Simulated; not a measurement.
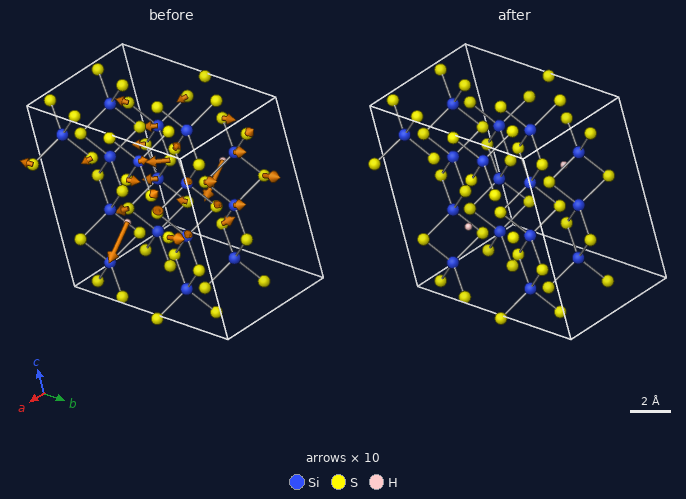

The structure of a defect cell of composition Si₁₆HS₃₂ before (left) and after (right) a relaxation, at one scale. The orange arrows give the displacements, magnified 10 times.

The picture is a ball-and-stick view of the cell of the calculation, reduced to other axes (origin shifted), seen slightly off an axis. Lengths and directions refer to the drawn axes.

Case: H interstitial, charge +0, atoms relaxed at the host's cell.

Level of theory: DFT PBE, scalar-relativistic, plane waves, PAW. (plane-wave cutoff 420 eV; k-point mesh 2 × 2 × 2; occupations gaussian; smearing width 0.01 eV; collinear spin; atoms relaxed in a fixed cell; force threshold 0.025 eV/Å; at most 45 steps)

Q: What changed between the two?

A: After 5 accepted moves (6 points after the start) the energy has fallen by 9.4 meV per cell of the calculation. The largest force component goes from 0.077 to 0.018 eV/Å. 1 step only repeated the SCF at the same geometry. The forces were under the threshold at step 1 (counted from 0), but the run went on from there. The H atom moves most: 0.25 Å roughly along [3 0 −2]. Largest moves by element: H 0.25 Å, S 0.13 Å, Si 0.09 Å. The lattice vectors keep their values.

The PBE relaxation behind this (49 atoms in its input) took 28 min of wall time on 4 threads of Arm Neoverse N1, with a peak memory of 5.1 GiB. Launch command: `dft run input.yaml --threads 4 --pin off --max-ram 6144MiB --backend cpu --events-out ev --progress --plain --runs-dir out`. The machine was shared, and the program was a development build.
